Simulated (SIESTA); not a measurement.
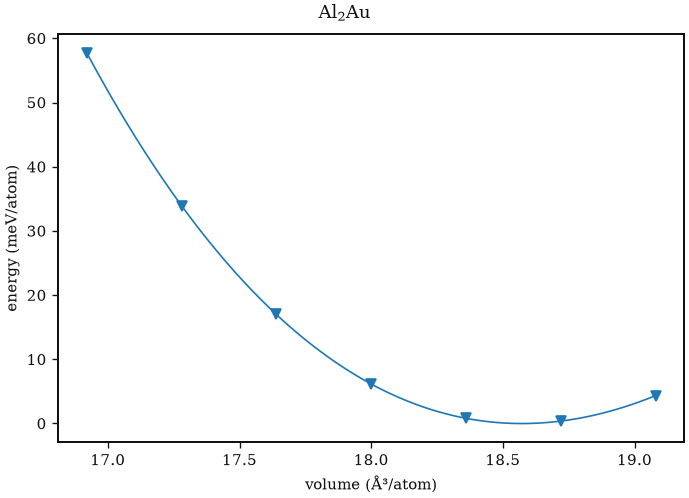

The figure shows the energy against volume for Al₂Au, space group Fm-3m (No. 225).

The given structure:
```xyz
3
Lattice="0.0000 3.0000 3.0000 3.0000 0.0000 3.0000 3.0000 3.0000 0.0000" Properties=species:S:1:pos:R:3 pbc="T T T"
Au    0.0000    0.0000    0.0000
Al    4.5000    4.5000    4.5000
Al    1.5000    1.5000    1.5000
```

How it was computed, with SIESTA 5.4.2: DFT in numerical atomic orbitals with pseudopotentials, no spin polarisation; energies at scaled volumes of the given cell, shape and fractions fixed, counted from the fit's minimum, third-order Birch-Murnaghan fit. Level: PBE.

- k mesh: 8×8×8
- occupations: Fermi–Dirac
- smearing width: 0.05 eV
- potentials: PseudoDojo 0.4 standard, converted to PSML, two zetas on semicore shells
- program settings: basis DZP, mesh cutoff 800 Ry

This calculation gives: equilibrium volume 18.57 Å³/atom and bulk modulus 106 GPa.

Now the level changes from PBE to PBEsol. Predict the effect.

The equilibrium volume falls from 18.57 to 18.05 Å³/atom (−2.8 %) and the bulk modulus rises from 106 to 115 GPa (+8.5 %).

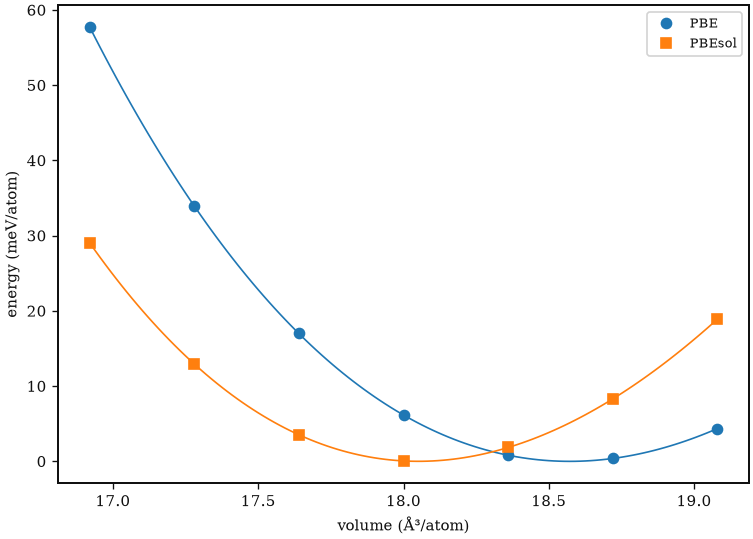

The two results together.

For both, limits of the calculation: mulliken charges mean little with such far-reaching orbitals; short basis over semicore shells; spin-orbit coupling left out, heavy elements.

V0 and the bulk modulus come from third-order Birch–Murnaghan fits.

Wall times with 3 atoms in the input: PBEsol single point (7 runs), 1.8 to 2 min each; PBE single point (7 runs), 1.8 to 2.1 min each; PBEsol equation of state, 13 min; PBE equation of state, 14 min. They ran on one thread of Arm Neoverse V2 or Intel Xeon Platinum 8488C (Sapphire Rapids). The times give a sense of scale, and aren't a controlled comparison. The hosts were shared with other jobs, which can slow a run.
